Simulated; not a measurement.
Consider CrO₂.

```
Cr O
1.0
     4.42100   -4.42100    0.00000
     4.42100    4.42100    0.00000
     0.00000    0.00000    2.91700
Cr O
4 8
Direct
  0.50000 0.00000 0.50000
  0.00000 0.50000 0.50000
  0.00000 0.00000 0.00000
  0.50000 0.50000 0.00000
  0.80100 0.00000 0.50000
  0.30100 0.50000 0.50000
  0.50000 0.19900 0.00000
  0.00000 0.69900 0.00000
  0.19900 0.00000 0.50000
  0.69900 0.50000 0.50000
  0.00000 0.30100 0.00000
  0.50000 0.80100 0.00000
```

Space group P4₂/mnm (the run itself found Cmmm); not relaxed (largest force 0.5 eV/Å); computed pressure about −7 GPa in this cell; the SCF solution may not be the lowest one; the program warned that another magnetic order may lie lower; spin-polarised.

These are results of Kohn-Sham DFT of a periodic cell, PBEsol, built-in PAW, not measurements.

Q: What will maps of the valence pseudo-density, electron localisation function and spin density show?

A: Cr–O (1.88 Å): ρ is about 0.8 e/Å³ halfway; the ELF peaks at about 0.85 in the valence shell of O, 0.6 Å from its nucleus, and is about 0.20 at the midpoint (no shared electron pair shows on this line).
The largest spin moments sit on Cr: +1.5 μB (×2) and −1.5 μB (×2) in one cell of 12 atoms: antiferromagnetic in this solution, which needn't be the ground state, with nearest magnetic neighbours parallel and the sign changing further off. The cell of the calculation (6 atoms) carries 0.0 μB of net spin moment.

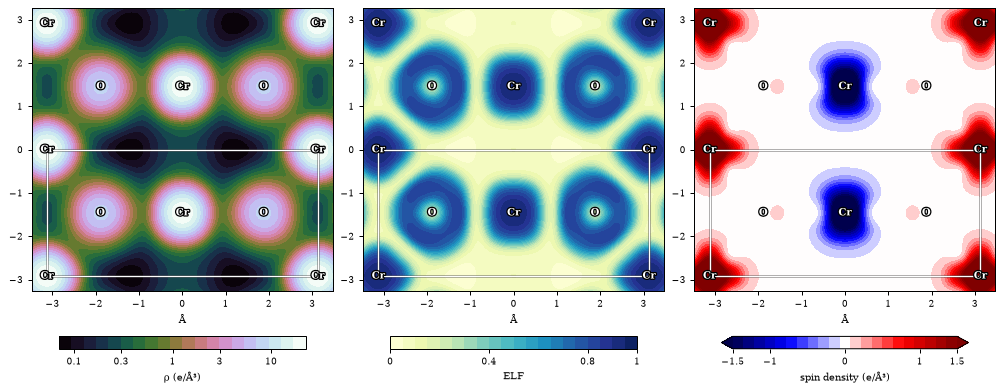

Computed valence pseudo-density, electron localisation function and spin density on the (100) plane of the cell of the magnetic structure, in this order. 

In a PAW calculation such maps are meaningful between the atoms, not at the nuclei.

Run time: a run of the PBEsol single point behind this (6 atoms in its input) took 24 s on one thread of Intel Xeon at 2.3 GHz, with a peak memory of 0.55 GiB. Launch command: `dft run input.yaml --threads 1 --pin off --max-ram 3584MiB --backend cpu --events-out ev --progress --plain --runs-dir out`. The host was shared, so the time is rough. The program was a development build.
